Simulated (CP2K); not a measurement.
# A series of single points on Mo

System: Mo (1 atom in the cell).
Method: Kohn-Sham DFT of a periodic cell, LDA, GTH-PADE with UZH-TZVP basis, no spin polarisation (CP2K 2026.2).

The 6 runs differ only in the geometry, by an even scaling of the cell at fixed fractional positions. The structure derives from a Materials Project entry.

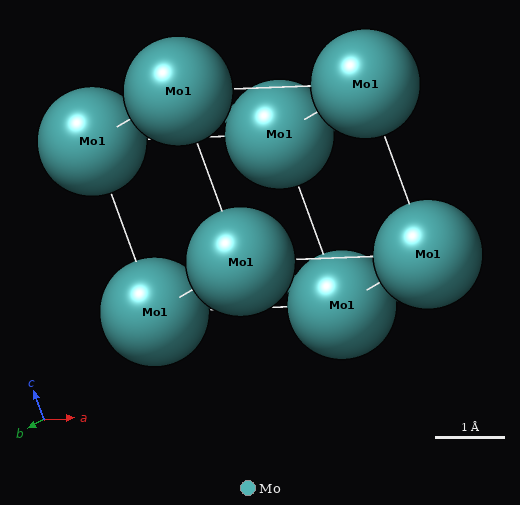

Figure 1. The structure of run 4 (spheres-only view of the cell of the calculation, seen at an oblique angle; atoms are numbered from 1 in the order of the input). An atom can appear more than once, as a periodic image.

## Input of run 4
```
&GLOBAL
  PROJECT mo_eos
  RUN_TYPE ENERGY_FORCE
  PRINT_LEVEL LOW
&END GLOBAL
&FORCE_EVAL
  METHOD QS
  STRESS_TENSOR ANALYTICAL
  &DFT
    BASIS_SET_FILE_NAME BASIS_MOLOPT_UZH
    POTENTIAL_FILE_NAME GTH_POTENTIALS
    WFN_RESTART_FILE_NAME previous-RESTART.kp
    &MGRID
      CUTOFF 450
      REL_CUTOFF 60
      NGRIDS 4
    &END MGRID
    &QS
      METHOD GPW
      EPS_DEFAULT 1.0E-9
    &END QS
    &KPOINTS
      SCHEME MONKHORST-PACK 12 12 12
      GAMMA_CENTERED T
      SYMMETRY T
      SYMMETRY_BACKEND SPGLIB
    &END KPOINTS
    &SCF
      SCF_GUESS RESTART
      EPS_SCF 1.0E-6
      MAX_SCF 100
      ADDED_MOS 11
      CHOLESKY OFF
      EPS_EIGVAL 1.0E-7
      &DIAGONALIZATION ON
        ALGORITHM STANDARD
      &END DIAGONALIZATION
      &MIXING ON
        METHOD BROYDEN_MIXING
        ALPHA 0.4
        BETA 1.5
        NBUFFER 8
      &END MIXING
      &SMEAR ON
        METHOD FERMI_DIRAC
        ELECTRONIC_TEMPERATURE [K] 1160.452
      &END SMEAR
    &END SCF
    &XC
      &XC_FUNCTIONAL
        &LDA_X
        &END LDA_X
        &LDA_C_PW
        &END LDA_C_PW
      &END XC_FUNCTIONAL
    &END XC
    &PRINT
      &KPOINTS ON
      &END KPOINTS
      &MULLIKEN ON
      &END MULLIKEN
      &MO ON
        ENERGIES T
        OCCUPATION_NUMBERS T
        &EACH
          QS_SCF 0
        &END EACH
        ADD_LAST NUMERIC
      &END MO
    &END PRINT
  &END DFT
  &SUBSYS
    &CELL
      A 2.7614052747 0.0000000000 0.0000000000
      B -0.9204684249 2.6034778605 0.0000000000
      C -0.9204684249 -1.3017389303 2.2546779654
      PERIODIC XYZ
    &END CELL
    &COORD
      SCALED
      Mo  0.0000000000 0.0000000000 0.0000000000
    &END COORD
    &KIND Mo
      BASIS_SET TZVP-MOLOPT-PBE-GTH-q14
      POTENTIAL GTH-PADE-q14
    &END KIND
    &PRINT
      &ATOMIC_COORDINATES ON
      &END ATOMIC_COORDINATES
      &CELL ON
      &END CELL
    &END PRINT
  &END SUBSYS
  &PRINT
    &FORCES ON
    &END FORCES
    &STRESS_TENSOR ON
    &END STRESS_TENSOR
  &END PRINT
&END FORCE_EVAL
```

Command:
```bash
OMP_NUM_THREADS=1 cp2k.psmp -i mo_eos.inp -o mo_eos.out
```

Run 5 differs from it as follows:
```diff
-      A 2.7614052747 0.0000000000 0.0000000000
-      B -0.9204684249 2.6034778605 0.0000000000
-      C -0.9204684249 -1.3017389303 2.2546779654
+      A 2.7793369803 0.0000000000 0.0000000000
+      B -0.9264456601 2.6203840346 0.0000000000
+      C -0.9264456601 -1.3101920173 2.2693191417
```

## Results, with one run withheld

```tsv
run	volume per atom (Å³)	free energy per atom, from the lowest run given (meV)	pressure (GPa)
1	14.938	4.20	5.53
2	15.256	0.00	−1.16
3	15.574	8.36	−7.16
4	16.209	57.70	−17.33
5	16.527	?	?
6	16.845	143.19	−25.46
```

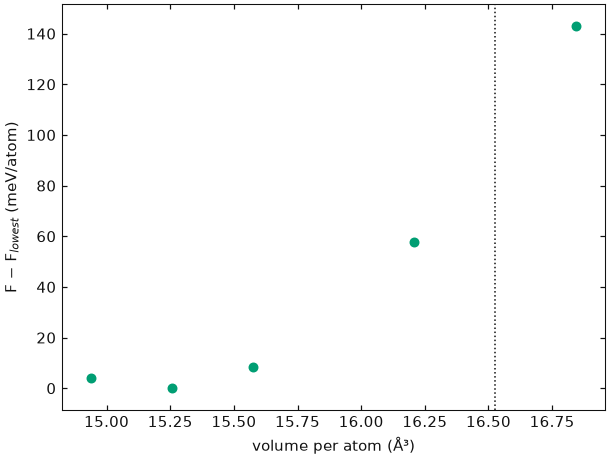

Figure 2. Free energy per atom of the runs given; the dotted line marks run 5.

Estimate the energy of run 5 from the others.

A cubic polynomial in V^(−2/3) (the Birch–Murnaghan form), fitted to the 5 runs given, misses them by at most 0.02 meV per atom. With x = V^(−2/3) − 0.15922 Å⁻², it reads F = 17.318 − 9305.7 x + 1.2278e+06 x² + 1.5327e+06 x³ (meV per atom). At run 5 it gives 96.42 meV per atom, and the run itself gives 96.42. The slope of the fit gives a pressure −dF/dV of −21.61 GPa there, and the run prints −21.62 GPa. The fit has its minimum at 15.198 Å³ per atom, where V d²F/dV² gives 310 GPa: the bulk modulus at this level, since symmetry fixes the shape and the positions.

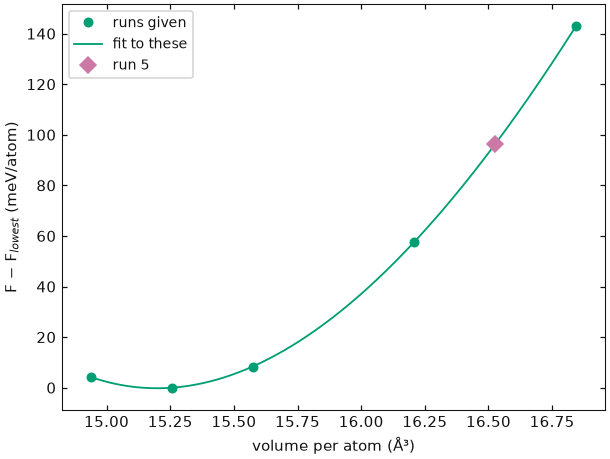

Figure 3. The fit and the withheld run.

## Some lines of the output (run 5)
```
[...]
 CELL| Volume [angstrom^3]:                                            16.527293
 CELL_REF| Volume [angstrom^3]:                                        16.527293
                        Smear method:                                FERMI_DIRAC
  Step     Update method      Time    Convergence         Total energy    Change
  Fermi energy:                                                 0.58198553768066
  Total energy:                                               -68.23561153896321
  Total energy (extrapolated to T->0):                        -68.23534895503620
 MO| E(Fermi):            0.581986 a.u.         15.836632 eV
```

Cost: 6 timed runs behind this (LDA single point) needed 81 to 87 s of wall time each (median 83 s), on one thread of Arm Neoverse V2. The hosts were shared with other jobs.
